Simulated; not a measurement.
**CrBr$_{2}$: 5 runs along one coordinate**

System: CrBr$_{2}$ (3 atoms in the cell).
Method: Kohn-Sham DFT of a periodic cell, PBE, built-in PAW, spin-polarised.

The 5 runs differ only in the geometry, by an even scaling of the cell at fixed fractional positions. The structure derives from a Materials Project entry.

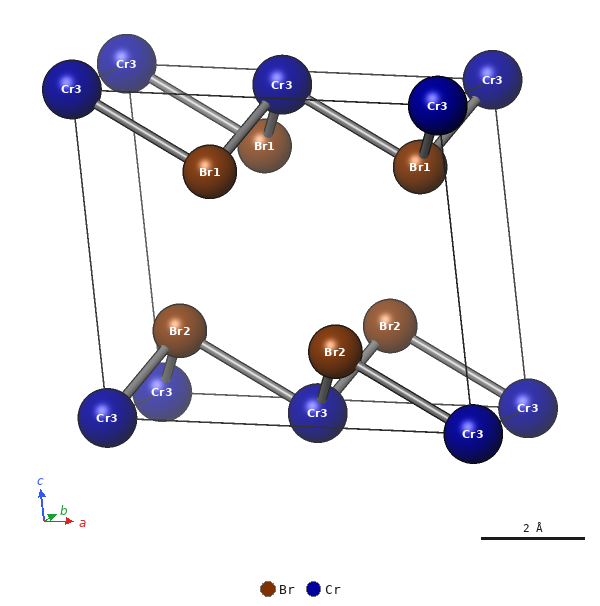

Figure 1. The structure of run 3 (ball-and-stick view of the cell 2 times as large as that of the calculation, set on its symmetry axes, seen at an oblique angle; atoms are numbered from 1 in the order of the input).

## Input of run 3
```yaml
crystal:
  lattice:
    - [3.719536236, -1.81876567, 0.0]
    - [3.719536236, 1.81876567, 0.0]
    - [-0.7219686852, 0.0, 6.4225490817]
  atoms:
    - { symbol: Br, position: [0.354226, 0.354226, 0.766772] }
    - { symbol: Br, position: [0.645774, 0.645774, 0.233228] }
    - { symbol: Cr, position: [0.0, 0.0, 0.0], spin: 3.0 }
hamiltonian:
  xc: pbe
  pseudopotentials: { kind: paw }
magnetization:
  spin_polarized: true
kpoints:
  mp_grid: { grid: [8, 8, 4] }
scf:
  occupations: { method: fermi_dirac, width: 0.05 }
output:
  forces: true
  stress: true
  eigenvalues: true
```

Command:
```bash
dft run input.yaml --threads 2 --pin off --max-ram 5120MiB --backend cpu --events-out ev --progress --plain --runs-dir out
```

Lattice vectors (Å) and fractional positions of run 3:
```
   3.719536   -1.818766    0.000000
   3.719536    1.818766    0.000000
  -0.721969    0.000000    6.422549
Br  0.354226  0.354226  0.766772
Br  0.645774  0.645774  0.233228
Cr  0.000000  0.000000  0.000000
```

Run 4 differs from it as follows:
```diff
-    - [3.719536236, -1.81876567, 0.0]
-    - [3.719536236, 1.81876567, 0.0]
-    - [-0.7219686852, 0.0, 6.4225490817]
+    - [3.744669, -1.831055, 0.0]
+    - [3.744669, 1.831055, 0.0]
+    - [-0.726847, 0.0, 6.465946]
```

## Results, with one run withheld

```csv
run,volume per atom (Å³),"free energy per atom, from the lowest run given (meV)",pressure (GPa),gap on the mesh (eV)
1,27.783,10.56,2.38,0.51
2,28.374,3.59,1.41,0.51
3,28.966,0.00,0.55,0.51
4,29.557,?,?,?
5,30.148,1.54,−0.91,0.51
```

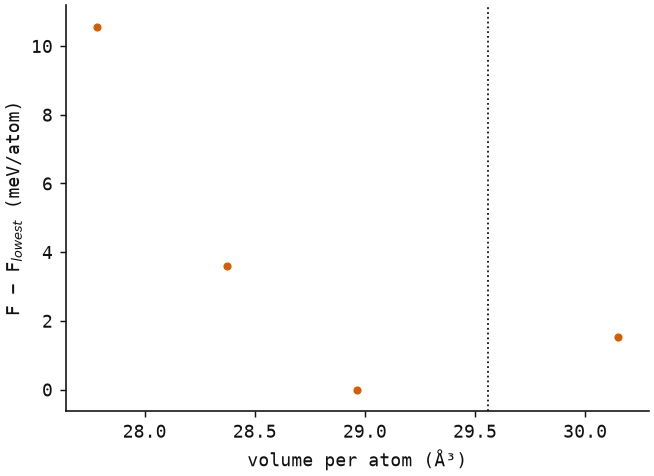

Figure 2. Free energy per atom of the runs given; the dotted line marks run 4.

Estimate the energy of run 4 from the others.

A quadratic polynomial in V^(−2/3) (the Birch–Murnaghan form), fitted to the 4 runs given, misses them by at most 0.01 meV per atom. With x = V^(−2/3) − 0.10644 Å⁻², it reads F = 0.7003 + 2006.8 x + 7.0812e+05 x² (meV per atom). At run 4 it gives −0.60 meV per atom, and the run itself gives −0.58. The slope of the fit gives a pressure −dF/dV of −0.22 GPa there, and the run prints −0.22 GPa. The fit has its minimum at 29.381 Å³ per atom, where V d²F/dV² gives 37.9 GPa. Cell shape and fractional positions are held, so this is the stiffness under even scaling; the relaxed bulk modulus wasn't computed and can be far lower in a crystal of layers, chains or molecules like this one.

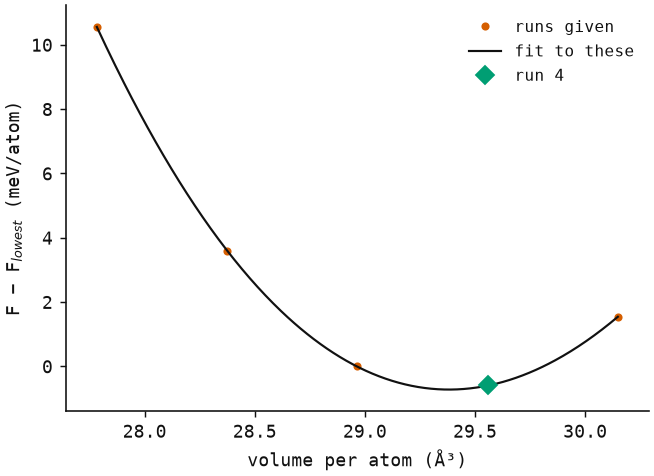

Figure 3. The fit and the withheld run.

## Output, shortened to warnings, some set-up lines, iterations and results (run 4)
```
Basis set: ecut = 420 eV, 1723 PW (Γ), exchange–correlation on 60×60×90 points (8 copies of the dense FFT grid, shifted against one another)
Symmetry: 4 space group operations
k-points: 78 of 256
Initial density: superposition of atomic densities (chi_scale 0.1, normalization cell, long waves kept (reshape's long-wave potential 0.18 eV rms))
[...]
SCF iter   1: F=—  HF=-8947.715593 eV  |F-HF|=—  |Δ(HF+E_count)|=         —  Δρ=8.37e-2 (↑8.37e-2 ↓2.64e-2)  dr2=7.83e0  dr2_m=2.20e0  M=4.000 μB ∫|m|=4.304 μB  β_m=0.30  …
SCF iter   2: F=—  HF=-8946.263559 eV  |F-HF|=—  |Δ(HF+E_count)|=    1.45e0  Δρ=3.73e-2 (↑3.73e-2 ↓2.48e-2)  dr2=1.33e0  dr2_m=7.04e-1  M=4.000 μB ∫|m|=4.221 μB  β_m=0.41  …
SCF iter   3: F=—  HF=-8945.962879 eV  |F-HF|=—  |Δ(HF+E_count)|=   3.01e-1  Δρ=1.45e-2 (↑1.45e-2 ↓1.26e-2)  dr2=1.64e-1  dr2_m=1.26e-1  M=4.000 μB ∫|m|=4.204 μB  β_m=0.55  …
SCF iter   4: F=—  HF=-8946.010845 eV  |F-HF|=—  |Δ(HF+E_count)|=   4.80e-2  Δρ=2.87e-3 (↑2.87e-3 ↓2.16e-3)  dr2=2.70e-2  dr2_m=5.51e-4  M=4.000 μB ∫|m|=4.196 μB  β_m=0.73  …
SCF iter   5: F=—  HF=-8946.019387 eV  |F-HF|=—  |Δ(HF+E_count)|=   8.54e-3  Δρ=5.23e-4 (↑5.23e-4 ↓3.82e-4)  dr2=8.57e-4  dr2_m=5.39e-5  M=4.000 μB ∫|m|=4.199 μB  β_m=0.87  …
SCF iter   6: F=—  HF=-8946.020147 eV  |F-HF|=—  |Δ(HF+E_count)|=   7.60e-4  Δρ=2.94e-4 (↑2.94e-4 ↓2.15e-4)  dr2=3.10e-4  dr2_m=3.24e-6  M=4.000 μB ∫|m|=4.199 μB  β_m=0.93  …
SCF iter   7: F=—  HF=-8946.020277 eV  |F-HF|=—  |Δ(HF+E_count)|=   1.30e-4  Δρ=9.73e-5 (↑9.73e-5 ↓3.49e-5)  dr2=1.52e-5  dr2_m=1.76e-6  M=4.000 μB ∫|m|=4.197 μB  β_m=0.97  …
SCF iter   8: F=—  HF=-8946.020298 eV  |F-HF|=—  |Δ(HF+E_count)|=   2.10e-5  Δρ=3.61e-5 (↑3.61e-5 ↓1.88e-5)  dr2=3.14e-6  dr2_m=7.89e-8  M=4.000 μB ∫|m|=4.197 μB  β_m=0.98  …
SCF iter   9: F=—  HF=-8946.020299 eV  |F-HF|=—  |Δ(HF+E_count)|=   9.89e-7  Δρ=3.69e-6 (↑3.25e-6 ↓3.69e-6)  dr2=4.44e-8  dr2_m=3.87e-9  M=4.000 μB ∫|m|=4.197 μB  β_m=0.99  …
SCF iter  10: F=-8946.020299 eV  HF=-8946.020299 eV  |F-HF|=4.14e-9  |Δ(HF+E_count)|=   1.41e-7  Δρ=2.97e-6 (↑2.97e-6 ↓1.28e-6)  dr2=1.68e-8  dr2_m=8.02e-10  M=4.000 μB …
SCF 1 converged in 10 iterations: F = -8946.020299 eV  dr2 = 1.68e-8
SCF converged after 10 iterations
Magnetization: 4.0000 μB (16.0000 up, 12.0000 down)
Absolute magnetization: 4.1937 μB (∫|ρ↑−ρ↓|, with the PAW one-centre terms)
Spin contamination: 0.0348 ħ² per cell (⟨S²⟩ above its minimum at these occupations)
Per-site moments (μB) at R_I (Å): [(-0.015203782141969248, 1.0498472339457958), (-0.015203782141969444, 1.049847233945796), (3.506013927028162, 1.0498472339457958)]
Free energy (F): -8946.020299 eV
Harris-Foulkes:  -8946.020299 eV  (|F-HF|=4.14e-9)
Internal energy: -8946.020056 eV  (E = F + TS)
E sigma→0 (E₀):  -8946.020178 eV
Entropy (-TS):   -0.000242 eV (-0.081 meV/atom)
Fermi energy:    4.940488 eV
--- Per-component energies (eV) ---
  E_band       = -373.579018
  E_kinetic    = 606.807903
  E_local      = -3157.876662  (includes V_loc(G=0)·N_el)
  E_nonlocal   = 226.694615
  E_hartree    = 1300.935240
  E_xc         = -665.284360
  E_vxc        = -380.676182  (∫ρ·V_xc dr)
  E_paw        = -5693.960830  (= ΣΔE_a)
  E_vpaw       = -270.406568  (= ΣTr[D̂ρ^β])
  E_aug_tail   = 0.000352  (compensation charges beyond the density's cutoff)
  E_ewald      = -1563.336315
  E_smearing   = -0.000242  (= −TS)
  E_closure    = -0.000000  (closes the sum)
  Σ components = -8946.020299   (vs F -8946.020299, Δ=0.00e0)
--- Forces (eV/Å), atoms counted from 1 ---
  atom   1  Br     0.04310583     0.00000000     0.12935828
  atom   2  Br    -0.04310583     0.00000000    -0.12935828
  atom   3  Cr     0.00000000     0.00000000     0.00000000
  max |Σ_I F_I| component: 2.78e-17 eV/Å
--- Stress (GPa, compression-positive) ---
       -0.062634       0.000000      -0.209920
        0.000000      -0.476947       0.000000
       -0.209920       0.000000      -0.124785
  P = ⅓ Tr σ = -0.2215 GPa (-2.215 kbar)
```
